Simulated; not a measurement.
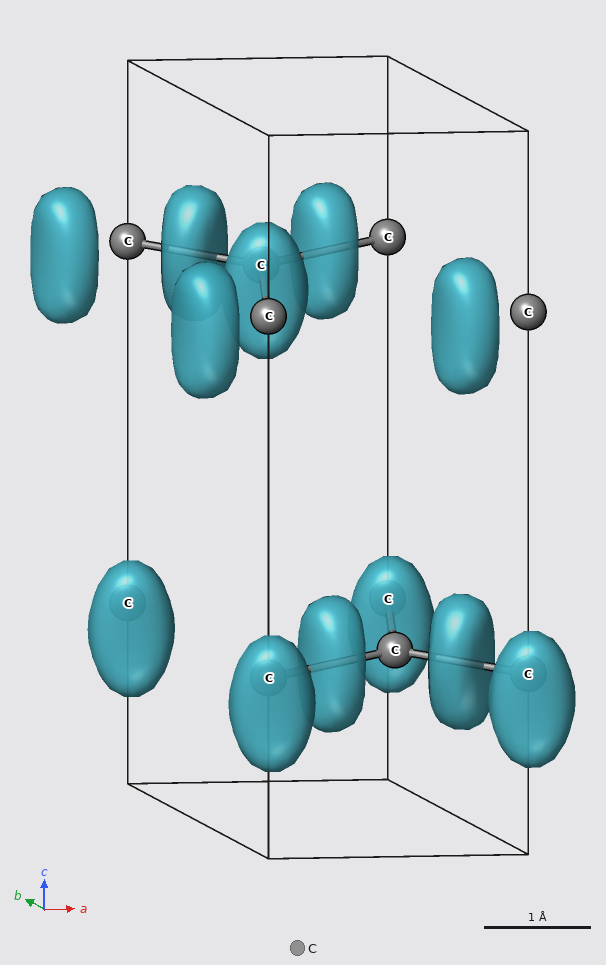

The picture shows: C. Isosurface of the ELF at 0.8 (cyan), seen at an oblique angle. Core shells and regions of very low density are left out. Sticks mark near contacts.

Space group P6₃/mmc.

Method: DFT PBEsol, scalar-relativistic, plane waves, PAW.

Core electrons are frozen (PAW), and the valence fields are smoothed inside the atomic spheres.

```xyz
4
Lattice="2.4589 0.0000 0.0000 -1.2295 2.1295 0.0000 0.0000 0.0000 7.2765" Properties=species:S:1:pos:R:3 pbc="T T T"
C     0.0000    0.0000    5.4574
C     0.0000    0.0000    1.8191
C     0.0000    1.4197    5.4574
C     1.2295    0.7098    1.8191
```

**Describe the localisation domains.**

The surface consists of six regions between bonded C–C atoms, counted in one cell of 4 atoms. Regions shared between cells count once. Profiles from the grid: C–C (1.42 Å): the ELF peaks at about 0.95 between the atoms.

**Does the calculation give a band gap?**

It has no gap at the Fermi level in this calculation.

Run time: a run of the PBEsol cell relaxation behind this (4 atoms in its input) took 19 s of wall time on one thread of Intel Xeon 6975P-C (Granite Rapids), with a peak memory of 0.39 GiB. The host was shared, and the program was a development build.
